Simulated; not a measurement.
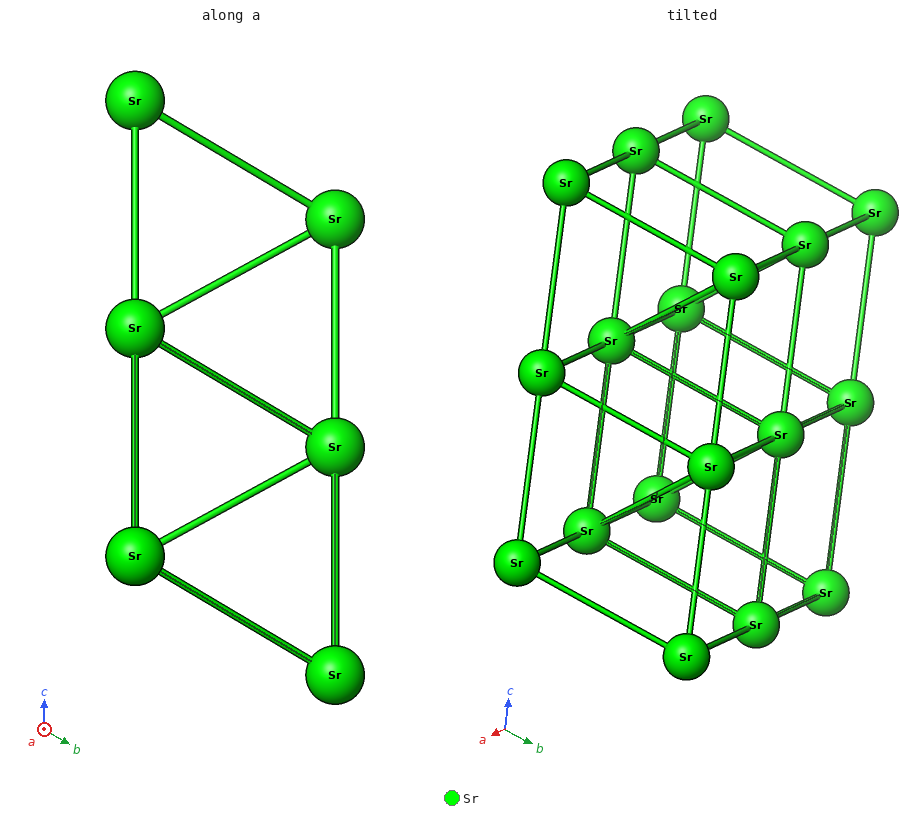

Ball-and-stick drawing of the structure, looking along the a axis and slightly off an axis. Shown are 2×1×2 repeats of the simulation cell, one of them outlined in solid lines.

Full input:
```yaml
crystal:
  lattice:
    - [-2.185207395, 2.185207395, 2.2802164122]
    - [2.185207395, -2.185207395, 2.2802164122]
    - [2.185207395, 2.185207395, -2.2802164122]
  atoms:
    - { symbol: Sr, position: [0.0, 0.0, 0.0] }
basis:
  ecutwfc: 420
kpoints:
  mp_grid: { grid: [18, 18, 18] }
hamiltonian:
  xc: pbe
scf:
  occupations: { method: gaussian, width: 0.15 }
output:
  forces: true
  stress: true
  eigenvalues: true
```

Calculation details: DFT PBE, scalar-relativistic, plane waves, PAW; a basis cut at 420 eV, k-point mesh 18×18×18, Gaussian smearing of 0.15 eV, no spin polarisation.

Question: Classify it as metallic or gapped, with the value.

Answer: No gap: in this calculation bands cross the Fermi level.

Question: What is the pressure at this volume?

Answer: The computed pressure is 3.6 GPa (compressed: it would expand).

The structure comes from a measured structure from the Crystallography Open Database. The cell was then strained or its atoms displaced on purpose. It was the input of a calculation with the program.

Run time: the PBE single point behind this took 12 s on one thread (processor not recorded). The program was a development build.
